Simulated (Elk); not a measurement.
## A series of single points on HfN

System: HfN (2 atoms in the cell).
Method: Kohn-Sham DFT of a periodic cell, LDA, APW+lo converged, no spin polarisation (Elk 11.2.3 (patched build)).

The 7 runs differ only in the geometry, by an even scaling of the cell at fixed fractional positions. The structure derives from an entry of the Crystallography Open Database.

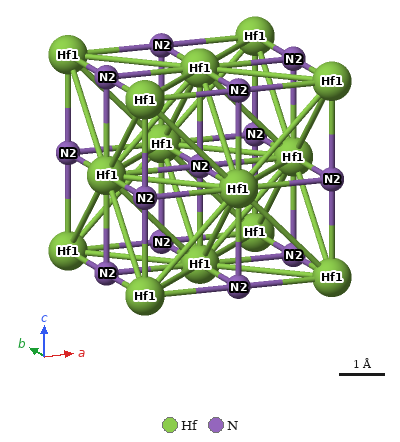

Figure 1. The structure of run 4 (ball-and-stick view of the cell 4 times as large as that of the calculation, set on its symmetry axes, seen slightly off an axis; atoms are numbered from 1 in the order of the input). An atom can appear more than once, as a periodic image.

**Input file (elk.in) of run 4**
```
tasks
  0

xctype
  3

rgkmax
  10.0

gmaxvr
  20.0

lmaxapw
  10

lmaxo
  8

nrmtscf
  1.5

nxlo
  2

lorbcnd
  .true.

nempty
  8

epspot
  1e-06

epsengy
  1e-05

maxscl
  120

stype
  3

swidth
  0.001837466

tforce
  .true.

sppath
  './'

avec
  0.00000000000 4.26322213716 4.26322213716
  4.26322213716 0.00000000000 4.26322213716
  4.26322213716 4.26322213716 0.00000000000

atoms
  2
  'Hf.in'
  1
  0.0000000000 0.0000000000 0.0000000000   0.000 0.000 0.000
  'N.in'
  1
  0.5000000000 0.5000000000 0.5000000000   0.000 0.000 0.000

ngridk
  10 10 10
```

**Species file Hf.in of run 4**
```
 'Hf'                                       : spsymb
 'hafnium'                                  : spname
  -72.0000                                  : spzn
   325367.3659                              : spmass
  0.235702E-06    2.4200    52.7922    700    : rminsp, rmt, rmaxsp, nrmt
  21                                        : nstsp
   1   0   1   2.00000  T                   : nsp, lsp, ksp, occsp, spcore
   2   0   1   2.00000  T
   2   1   1   2.00000  T
   2   1   2   4.00000  T
   3   0   1   2.00000  T
   3   1   1   2.00000  T
   3   1   2   4.00000  T
   3   2   2   4.00000  T
   3   2   3   6.00000  T
   4   0   1   2.00000  T
   4   1   1   2.00000  T
   4   1   2   4.00000  T
   4   2   2   4.00000  T
   4   2   3   6.00000  T
   4   3   3   6.00000  F
   4   3   4   8.00000  F
   5   0   1   2.00000  F
   5   1   1   2.00000  F
   5   1   2   4.00000  F
   5   2   2   2.00000  F
   6   0   1   2.00000  F
   1                                        : apword
    0.1500   0  F                           : apwe0, apwdm, apwve
   0                                        : nlx
   7                                        : nlorb
   0   2                                    : lorbl, lorbord
    0.1500   0  F                           : lorbe0, lorbdm, lorbve
    0.1500   1  F
   1   2                                    : lorbl, lorbord
    0.1500   0  F                           : lorbe0, lorbdm, lorbve
    0.1500   1  F
   2   2                                    : lorbl, lorbord
    0.1500   0  F                           : lorbe0, lorbdm, lorbve
    0.1500   1  F
   3   2                                    : lorbl, lorbord
    0.1500   0  F                           : lorbe0, lorbdm, lorbve
    0.1500   1  F
   3   2                                    : lorbl, lorbord
    0.1500   0  F                           : lorbe0, lorbdm, lorbve
   -0.5852   0  T
   0   2                                    : lorbl, lorbord
    0.1500   0  F                           : lorbe0, lorbdm, lorbve
   -2.4529   0  T
   1   2                                    : lorbl, lorbord
    0.1500   0  F                           : lorbe0, lorbdm, lorbve
   -1.2221   0  T
```

**Species file N.in of run 4**
```
 'N'                                        : spsymb
 'nitrogen'                                 : spname
  -7.00000                                  : spzn
   25532.65216                              : spmass
  0.755929E-06    1.5600    34.9411    300    : rminsp, rmt, rmaxsp, nrmt
   4                                        : nstsp
   1   0   1   2.00000  T                   : nsp, lsp, ksp, occsp, spcore
   2   0   1   2.00000  F
   2   1   1   1.00000  F
   2   1   2   2.00000  F
   1                                        : apword
    0.1500   0  F                           : apwe0, apwdm, apwve
   0                                        : nlx
   3                                        : nlorb
   0   2                                    : lorbl, lorbord
    0.1500   0  F                           : lorbe0, lorbdm, lorbve
    0.1500   1  F
   1   2                                    : lorbl, lorbord
    0.1500   0  F                           : lorbe0, lorbdm, lorbve
    0.1500   1  F
   0   2                                    : lorbl, lorbord
    0.1500   0  F                           : lorbe0, lorbdm, lorbve
   -0.6770   0  T
```

Command:
```bash
OMP_NUM_THREADS=2 elk
```

Run 5 differs from it as follows:
```diff
-  0.00000000000 4.26322213716 4.26322213716
-  4.26322213716 0.00000000000 4.26322213716
-  4.26322213716 4.26322213716 0.00000000000
+  0.00000000000 4.29145621922 4.29145621922
+  4.29145621922 0.00000000000 4.29145621922
+  4.29145621922 4.29145621922 0.00000000000
```

**Results, with one run withheld**

| run | volume per atom (Å³) | free energy per atom, from the lowest run given (meV) |
| --- | --- | --- |
| 1 | 10.793 | 10.64 |
| 2 | 11.023 | 0.58 |
| 3 | 11.252 | 0.00 |
| 4 | 11.482 | 7.87 |
| 5 | 11.712 | ? |
| 6 | 11.941 | 45.69 |
| 7 | 12.171 | 74.15 |

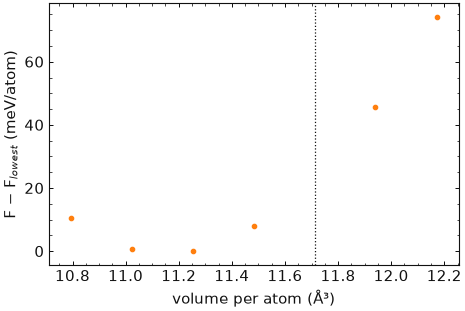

Figure 2. Free energy per atom of the runs given; the dotted line marks run 5.

Estimate the energy of run 5 from the others.

A cubic polynomial in V^(−2/3) (the Birch–Murnaghan form), fitted to the 6 runs given, misses them by at most 0.02 meV per atom. With x = V^(−2/3) − 0.19712 Å⁻², it reads F = 5.2416 − 3773.3 x + 5.8316e+05 x² + 4.6238e+05 x³ (meV per atom). At run 5 it gives 23.42 meV per atom, and the run itself gives 23.37. The fit has its minimum at 11.152 Å³ per atom, where V d²F/dV² gives 301 GPa: the bulk modulus at this level, since symmetry fixes the shape and the positions.

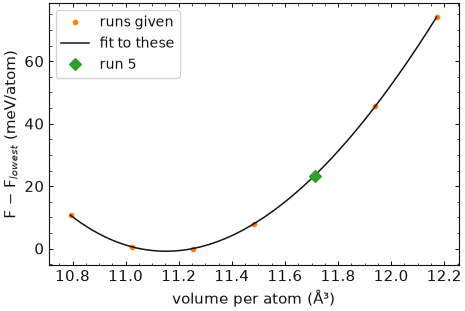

Figure 3. The fit and the withheld run.

**End of the output (run 5)**
```
[...]



Charges :
 core                        :    48.00000000
 valence                     :    31.00000000
 interstitial                :    3.515712560
 muffin-tins (core leakage)
  species : 1 (Hf)
   atom 1                    :    69.65404142     (  0.5300430622E-05)
  species : 2 (N)
   atom 1                    :    5.830246021     (  0.1668843401E-05)
 total in muffin-tins        :    75.48428744
 total calculated charge     :    78.99978060
 total charge                :    79.00000000
 error                       :   0.2193970913E-03

┌──────────────────────────────┐
│ Self-consistent loop stopped │
└──────────────────────────────┘

Wrote STATE.OUT

Forces :
 species :    1 (Hf)
  atom :    1
   Hellmann-Feynman          :     0.00000000   -0.00000000    0.00000000
   IBS                       :    -0.00000000    0.00000000   -0.00000000
   total force               :     0.00000000   -0.00000000   -0.00000000
   total magnitude           :     0.00000000
 species :    2 (N)
  atom :    1
   Hellmann-Feynman          :    -0.00000000    0.00000000    0.00000000
   IBS                       :     0.00000000   -0.00000000   -0.00000000
   total force               :    -0.00000000    0.00000000    0.00000000
   total magnitude           :     0.00000000
```

Notes: Spin–orbit coupling is left out, which matters for Hf. The cell holds an odd number of electrons but the run has no spin polarisation.

Run times: 7 timed runs behind this (LDA equation of state; inputs of 2 atoms) took 39 to 44 s of wall time each (median 41 s), on 2 threads of Arm Neoverse V2. The hosts were shared, so the times are rough.
